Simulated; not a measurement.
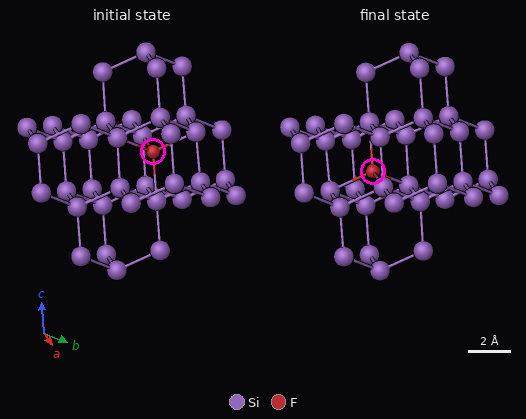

The two relaxed end points of a path for a defect cell of composition Si32F (cell charge −1) (33 atoms in the cell). Style: ball-and-stick. Shown: the atoms within 5.4 Å of the middle of the path, slightly off an axis. The moving atom is ringed, with any periodic copies. Bonds to atoms that aren't drawn are left out.

The calculation used DFT PBE, scalar-relativistic, plane waves, PAW.

Run with plane-wave cutoff 420 eV; k-point mesh 2 × 2 × 2; Gaussian smearing 0.02 eV; 5 movable images; climbing image.

> What barrier does the band find between them, and by what path?

The barrier is about 0.61 eV in both directions, with image 3 at the top; the ends have the same energy. The F atom travels furthest, 2.37 Å from end to end, along [−1 −1 −1], on a straight line. At the highest image its nearest neighbour (Si) is 2.32 Å away, against 2.35 Å at the start, and the surrounding atoms stand up to 0.07 Å off the mean of their end positions. The band converged in 3 iterations. The largest component of the band force went from 0.46 to 0.022 eV/Å. The climbing image converged on the top of the path. Its curvatures weren't checked.

Energies of the converged images:

| image | path (Å) | E (eV) |
| --- | --- | --- |
| 0 | 0.00 | 0.000 |
| 1 | 0.40 | 0.134 |
| 2 | 0.80 | 0.439 |
| 3 | 1.21 | 0.606 |
| 4 | 1.61 | 0.439 |
| 5 | 2.01 | 0.134 |
| 6 | 2.41 | 0.000 |

The geometry at the top of the path:

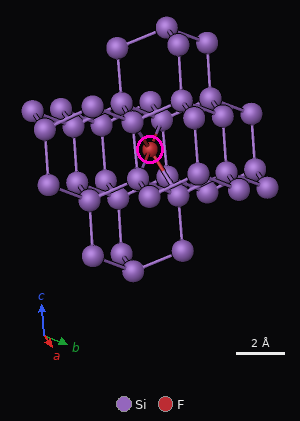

Limits of the set-up: the cell is charged, on a uniform background, and energies carry no finite-size correction.

Cost: 2.2 min on 4 threads of AMD EPYC 9R14 (Zen 4), on a shared host, peak memory 2.9 GiB.
